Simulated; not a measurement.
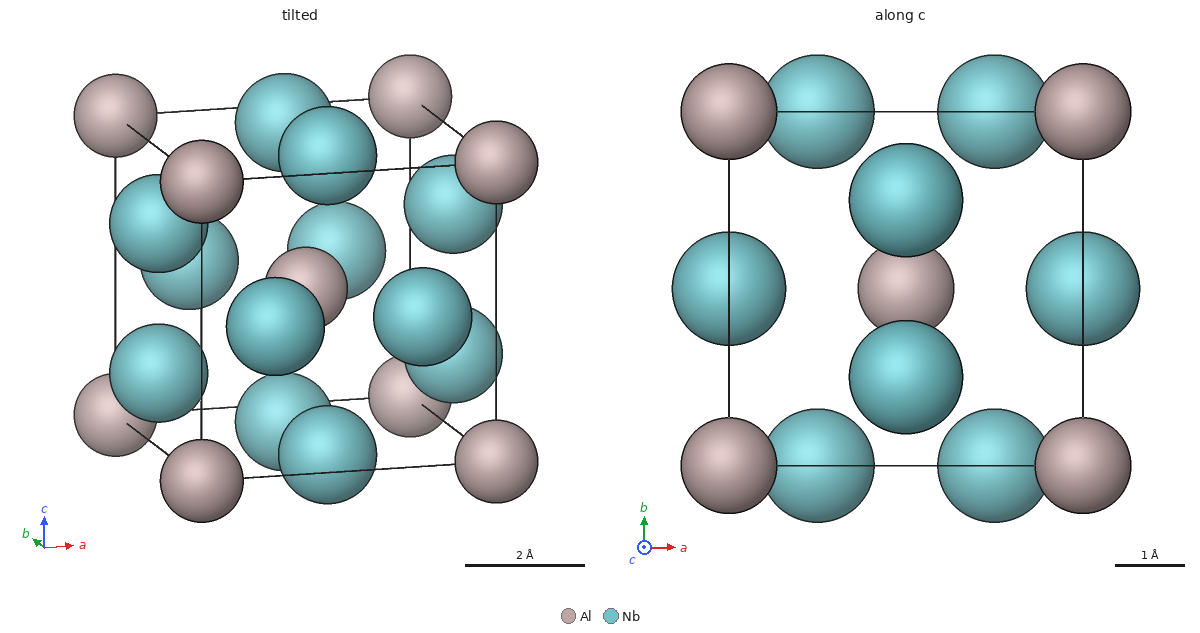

The image is a spheres-only drawing of a crystal, viewed slightly off an axis and along the c axis. The parallelepiped is the conventional unit cell.

Nb₃Al, Cr₃Si (A15) type, space group Pm-3n (No. 223), a = 5.197 Å, b = 5.197 Å, c = 5.197 Å, α = 90.00°, β = 90.00°, γ = 90.00°. The structure was taken from a structure listed in the Materials Project. Earlier steps of the study may have refined or changed the cell and positions. It went into a calculation with the program.

This one geometry was computed with an electronic-structure code (DFT, plane waves, PAW) at four levels of theory: PBEsol, PBE, r2SCAN and PBE with spin-orbit coupling.

### Which level gives the highest pressure at this volume, and what does that say about its equilibrium volume?

Highest: PBE (0.0 GPa) and PBE with spin-orbit coupling (0.0 GPa), which points to the largest equilibrium volume. Lowest, with the smallest volume: PBEsol (-5.0 GPa). Levels within 0.5 GPa of each other can't be told apart.

### How does the band gap change with the level of theory?

All levels give a metal.

### Collect the results in a table.

| level | cutoff (eV) | k-mesh of the run's cell | gap (eV) | pressure (GPa) |
| --- | --- | --- | --- | --- |
| PBEsol | 420 | 8×8×8 | metal | -5.0 |
| PBE | 420 | 8×8×8 | metal | 0.0 |
| r2SCAN | 500 | 8×8×8 | metal | -1.3 |
| PBE with spin-orbit coupling | 420 | 8×8×8 | metal | 0.0 |

Gaps are taken on the k-mesh, the band path or extra points of each run.

Wall time of the runs with 8 atoms in the input: PBE single point, 34 s; PBEsol single point, 38 s; r2SCAN single point, 51 s; PBE single point with spin-orbit coupling, 77 s. They ran on 2 threads of Intel Xeon 6975P-C (Granite Rapids). Launch command: `dft run input.yaml --threads 2 --pin off --max-ram 5120MiB --backend cpu --events-out ev --progress --plain --runs-dir out`. This isn't a like-for-like benchmark. The hosts were shared with other jobs. The program was a development build.
